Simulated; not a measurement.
A series of calculations on Si

Part 1: Relaxation

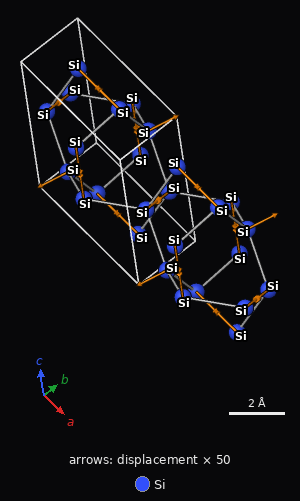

This is a relaxation of solid Si (set up in Ia-3). The starting structure is drawn; orange arrows show the displacements (the part carried along by the change of the cell is left out), magnified 50 times.

The picture is a ball-and-stick view of the cell of the calculation, repeated 2 × 1 × 1 with one cell outlined, seen slightly off an axis.

Level of theory: DFT r2SCAN, scalar-relativistic, plane waves, PAW. (plane-wave cutoff 500 eV; k-point mesh 8 × 8 × 8; occupations gaussian; smearing width 0.1 eV; no spin polarisation; cell and atoms relaxed; force threshold 0.005 eV/Å; at most 80 steps)

Q: What happened in the run?

A: Over 4 accepted moves (5 points after the start) the energy falls by 5.1 meV per atom. Largest force component: 0.21 eV/Å at the start, 0.0004 eV/Å at the end. Pressure: 0.16 GPa at the start and 0.02 GPa at the end. At 1 point the geometry stayed and the basis and grid were re-selected for the new cell (energy shift of less than 0.05 meV per atom at most each time). The largest moves relative to the cell, 0.026 Å, are those of Si atoms. The drawn cell changes as follows: a = b = c 5.735 → 5.757 Å (+0.4 %); the volume changes by +1.2 %. Some distances before and after: Si–Si 2.363 → 2.319 Å, Si–Si 2.377 → 2.394 Å. The space group stays Ia-3 (No. 206). Cost: 11 s on 4 threads of AMD EPYC 9R45 96-Core Processor (Zen 5), with other jobs on the host, peak memory 0.95 GiB.

Part 2: Relaxation

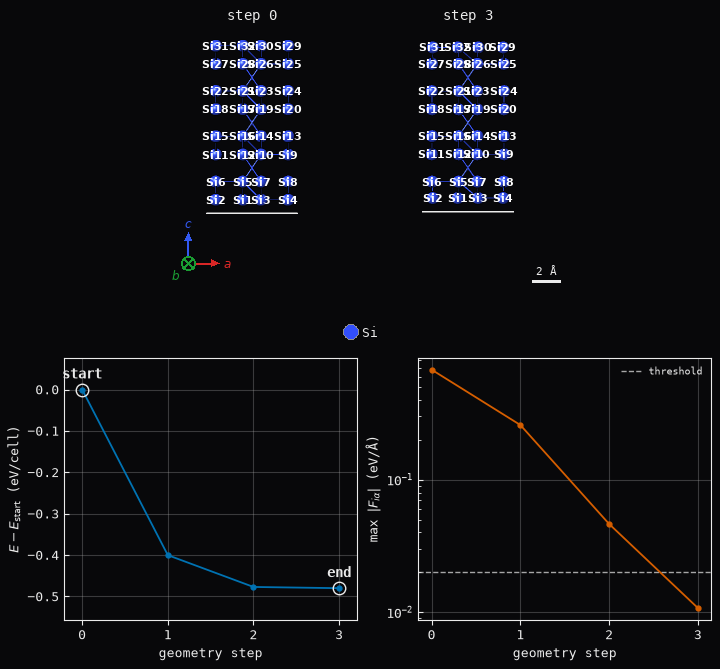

First and last geometry of a relaxation of a slab of composition Si (cut from the Ia-3 phase), with the history of the run. The picture is a ball-and-stick view of the cell of the calculation, outlined in the plane, without the vacuum, seen along the b axis.

Case: (1 0 0) slab, atoms relaxed. The slab is the (1 0 0) face of Si.

These are results of an electronic-structure code, DFT r2SCAN, scalar-relativistic, plane waves, PAW, not measurements. Set-up: plane-wave cutoff 500 eV; k-point mesh 5 × 5 × 1; occupations gaussian; smearing width 0.1 eV; no spin polarisation; dipole correction; atoms relaxed in a fixed cell; force threshold 0.02 eV/Å; at most 60 steps.

Q: Did the run converge, and what did it change?

A: It converged. The largest moves relative to the layer's centre, 0.15 Å, are those of 8 atoms (Si1, Si2, Si3, Si4 and others). Si4 goes at 31° to the normal (+c side). The lattice vectors keep their values. Some distances before and after: Si1–Si2 2.394 → 2.275 Å, Si1–Si5 2.394 → 2.329 Å, Si25–Si26 2.394 → 2.354 Å, Si21–Si26 2.394 → 2.416 Å. Bond angles that change, for instance: Si29–Si27–Si31 99.0° → 103.8°, Si24–Si27–Si29 99.0° → 94.7°, Si27–Si31–Si32 117.6° → 121.7°. The energy falls by 0.480 eV per cell of the calculation in 3 geometry steps. Largest force component: 0.68 eV/Å at the start, 0.011 eV/Å at the end. Cost: 110 s on 4 threads of AMD EPYC 9R45 96-Core Processor (Zen 5) (shared host), peak memory 4.8 GiB.

Part 3: A change

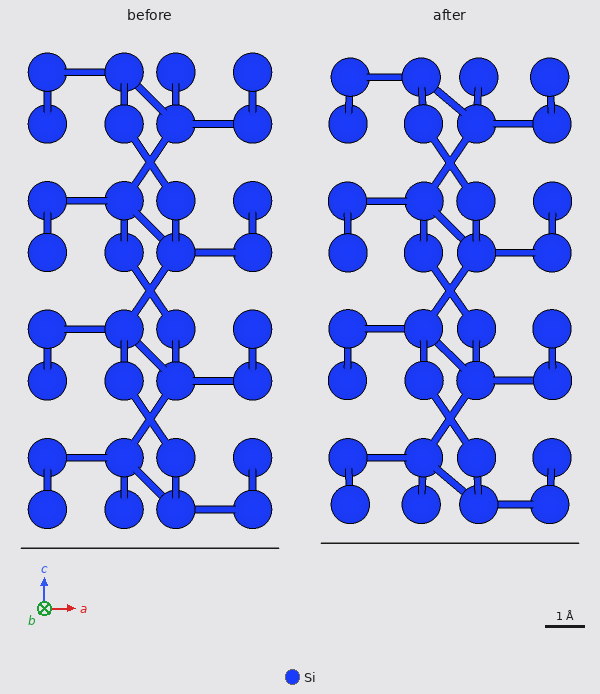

Left: a (1 0 0) slab of Si as cut from the relaxed bulk. Right: the same structure after one change, at the same scale. The picture is a ball-and-stick view of the cell of the calculation, outlined in the plane, without the vacuum, seen along the b axis.

These are results of an electronic-structure code, DFT r2SCAN, scalar-relativistic, plane waves, PAW, not measurements. Set-up: plane-wave cutoff 500 eV; occupations gaussian; smearing width 0.1 eV; no spin polarisation. The k-mesh is chosen for each cell (5×5×10, 5×5×1).

The atoms of the slab are relaxed at the bulk's in-plane cell.

> How do the computed properties respond?

The surface energy (mean of the two faces) falls from 1.74 to 1.65 J/m². The top spacing, between the Si4 and Si4 planes, goes from 1.34 to 1.21 Å (−9.7 %), the bottom one (Si4 to Si4) from 1.34 to 1.21 Å (−9.7 %). The lattice vectors keep their values. The largest moves relative to the layer's centre, 0.15 Å, are those of Si atoms. Some distances before and after: Si–Si 2.394 → 2.275 to 2.416 Å, Si–Si 2.319 → 2.299 to 2.326 Å.
